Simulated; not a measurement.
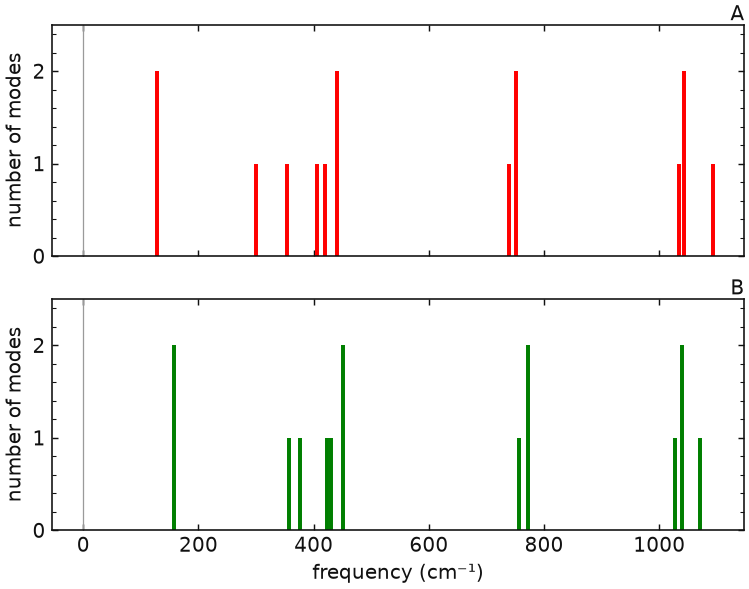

The figure compares two calculations of the zone-centre optical phonon frequencies (the three acoustic modes are left out). The first is for SiO₂, space group I-42d (No. 122).

Starting cell:
```xyz
6
Lattice="-2.4290 2.4290 3.6629 2.4290 -2.4290 3.6629 2.4290 2.4290 -3.6629" Properties=species:S:1:pos:R:3 pbc="T T T"
Si    0.0000    0.0000    0.0000
Si    0.0000    2.4290    1.8315
O     1.2145    3.0017    2.7472
O     0.5728    1.2145    0.9157
O    -1.2145    1.8562    2.7472
O    -0.5728    3.6435    0.9157
```

Computed with an electronic-structure code: harmonic phonon frequencies at the zone centre with atoms at rest in the given cell, without the long-range term of polar modes, the three translations left out, imaginary frequencies are negative; plane waves with PAW datasets, Γ-centred k mesh. Level: PBE, no spin polarisation.

wave cutoff 420 eV; k mesh 8×8×8; occupations fixed; pressure 2 GPa; phonon method linear response.

In the second, the cell is expanded by 7.9 % in volume, to 15.55 Å³/atom, with shape and atoms relaxed (pressure 0 GPa against 2). The second calculation uses k mesh 6×6×6.

Which of A and B is the second calculation, and what did the change do?

Answer. A. The highest mode rises from 1069.9 to 1093.2 cm⁻¹ (+2.2 %) and the lowest optical mode falls from 157.9 to 128.4 cm⁻¹ (−19 %). The shift of the highest mode amounts to a Grüneisen parameter of −0.28.

Time and hardware: of two timed runs behind this (PBE phonon), the shorter took 80 s of wall time and the longer 3.7 min, on 2 threads of AMD EPYC 7B13 (Zen 3) or Arm Neoverse V2. Launch command: `dft run input.yaml --threads 2 --pin off --max-ram 7168MiB --backend cpu --events-out ev --progress --plain --runs-dir out`. The hosts were shared with other jobs. The program was a development build.
